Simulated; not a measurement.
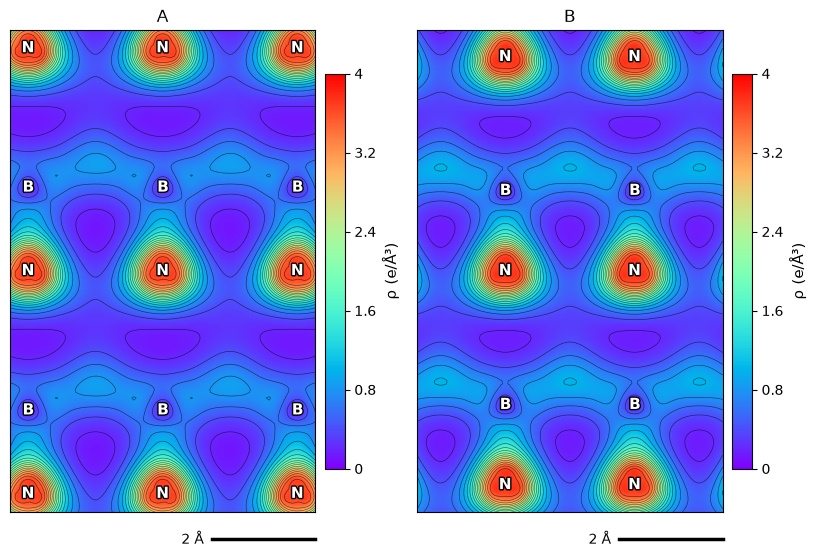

BN. The valence charge density (pseudo) of two cells that differ in size, on the (010) plane of each (indices in the axes of the calculation cell), at one length scale and on one colour scale: A has 6.3 Å³ an atom and B 5.6.

These are results of an electronic-structure code, Kohn-Sham DFT of a periodic cell, PBE, built-in PAW, not measurements.

The density is the valence pseudo-density of a PAW calculation; it isn't the true density close to the nuclei.

The larger cell:

```
CELL_PARAMETERS angstrom
2.60403 0.00000 0.00000
-1.30201 2.25516 0.00000
0.00000 0.00000 4.30976
ATOMIC_POSITIONS crystal
N 0.33333 0.66667 0.12528
N 0.66667 0.33333 0.62528
B 0.33333 0.66667 0.49972
B 0.66667 0.33333 0.99972
```

The smaller cell: a = 2.502 Å, b = 2.502 Å, c = 4.141 Å, α = 90.00°, β = 90.00°, γ = 120.00°.

Q: What does the compression do to the bonding and the properties?

A: From the larger cell to the smaller, one B–N contact goes from 1.61 to 1.55 Å, and the density at its midpoint from 1.3 to 1.5 e/Å³; the pressure goes from −19 to 26 GPa; the Kohn–Sham gap goes from 5.3 eV to 5.1 eV.

Of two timed runs behind this (PBE single point; inputs of 4 atoms), the shorter took 1.5 s of wall time and the longer 1.6 s, on 2 threads of Arm Neoverse V2. Launch command: `dft run input.yaml --threads 2 --pin off --max-ram 5120MiB --backend cpu --events-out ev --progress --plain --runs-dir out`. The hosts were shared with other jobs. The program was a development build.
